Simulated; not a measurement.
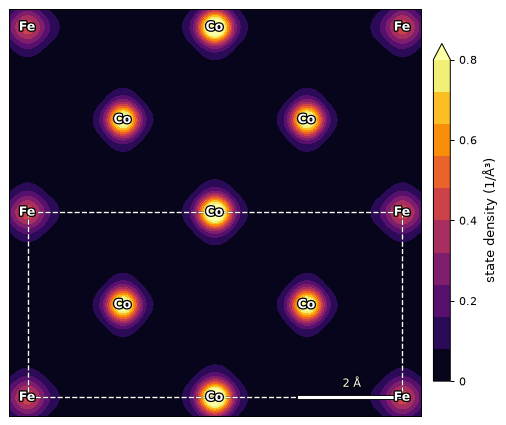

Figure 1: FeCo3. Density of the Kohn–Sham states from 0.0 to +1.2 eV about the Fermi level (the empty states just over the Fermi level), scaled to one electron a cell: a map on the (110) plane of the conventional cell.

Space group P4/mmm; the calculation finds a residual pressure of about 7 GPa at this fixed cell; spin-polarised. Net moment 7.3 μB in the 4-atom cell of the calculation; other magnetic orders weren't tried. The cell comes from a database of computed structures, not from a measurement.

The calculation used an electronic-structure code, DFT PBE, scalar-relativistic, plane waves, PAW.

Core electrons are frozen (PAW), so the fields are smoothed inside the atomic spheres.

```cif
data_structure
_symmetry_space_group_name_H-M 'P 1'
_symmetry_Int_Tables_number 1
_cell_length_a 2.4660
_cell_length_b 2.4660
_cell_length_c 7.0635
_cell_angle_alpha 90.000
_cell_angle_beta 90.000
_cell_angle_gamma 90.000
_cell_volume 42.95
loop_
_atom_site_label
_atom_site_type_symbol
_atom_site_fract_x
_atom_site_fract_y
_atom_site_fract_z
_atom_site_occupancy
Fe1 Fe 0.00000 0.00000 0.00000 1
Co1 Co 0.50000 0.50000 0.74540 1
Co2 Co 0.00000 0.00000 0.50000 1
Co3 Co 0.50000 0.50000 0.25460 1
```

Question: Describe these states.

Answer: Löwdin projections on the PAW files' atomic orbitals give Co 3d (75 %) and Fe 3d (20 %).
- In space (atomic cells sized by Bader volumes) the density divides as Co about 80 % and Fe about 20 %.
- It nearly vanishes midway along the shortest Co–Co contact.
- Its net spin polarisation is −72 % (up less down).
- Little of the density lies between the atoms' surroundings.

Time and hardware: of two timed runs behind this (inputs of 4 atoms), the shorter took 13 s of wall time and the longer 55 s, on 2 threads of Intel Xeon Platinum 8488C (Sapphire Rapids). Launch command: `dft run input.yaml --threads 2 --pin off --max-ram 4096MiB --backend cpu --events-out ev --progress --plain --runs-dir out`. The hosts were shared, and the program was a development build.
